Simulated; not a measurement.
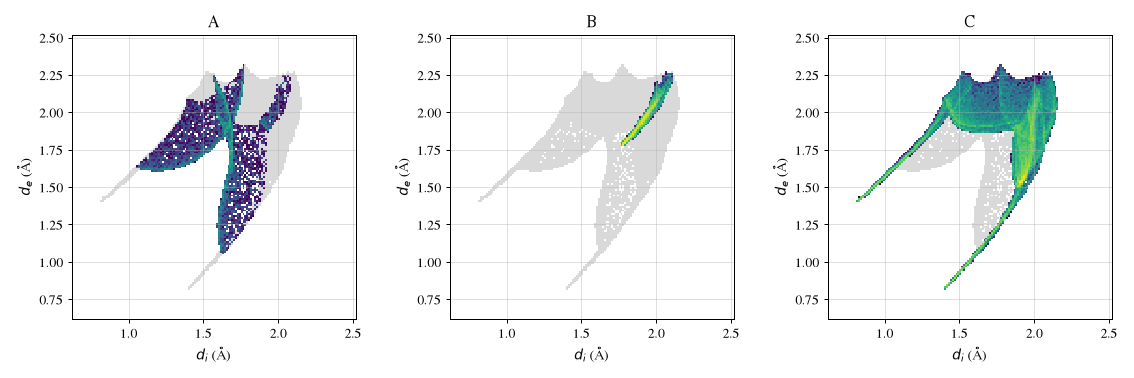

Fingerprint plots of the Hirshfeld surface computed for the HCl molecule in HCl (Cmc2_1, No. 36), each panel colouring one kind of contact over the whole plot in grey. The kinds are Cl···Cl, Cl···H, H···H, in shuffled order.

The surface is where the fragment's share of the procrystal density (the sum of the densities of spherically averaged neutral Hartree-Fock atoms) equals one half. d_i and d_e are the distances from the surface to the nearest nucleus inside and outside.

Origin of the cell: coordinates from a relaxation with the program, DFT, r2SCAN+rVV10, plane waves, PAW.

```
H Cl
1.0
     5.74552    0.00000    0.00000
     0.00000    4.89877    0.00000
     0.00000    0.00000    5.12025
H Cl
4 4
Direct
  0.50000 0.43681 0.82336
  0.50000 0.56319 0.32336
  0.00000 0.93681 0.82336
  0.00000 0.06319 0.32336
  0.50000 0.25153 0.00664
  0.50000 0.74847 0.50664
  0.00000 0.75153 0.00664
  0.00000 0.24847 0.50664
```

Q: Which panel shows which contact, and what share of the surface does each take?

A: A: H···H, 11 % of the area, smallest d_i + d_e about 2.7 Å. B: Cl···Cl, 15 % of the area, smallest d_i + d_e about 3.6 Å. C: Cl···H, 74 % of the area, smallest d_i + d_e about 2.2 Å.

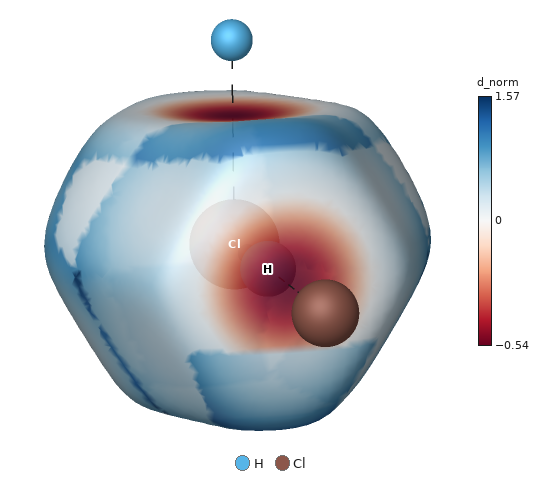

Hirshfeld surface computed for the HCl molecule in HCl (Cmc2_1), coloured by d_norm. Dashed lines lead to the closest neighbours outside.

Run time: the r2SCAN+rVV10 relaxation behind this (4 atoms in its input) took 68 s of wall time on 2 threads of Arm Neoverse V1. Command: `dft run input.yaml --threads 2 --pin off --max-ram 2211MiB --backend cpu --events-out ev --progress --plain --runs-dir out`. The host was shared, so the time is rough. The program was a development build.
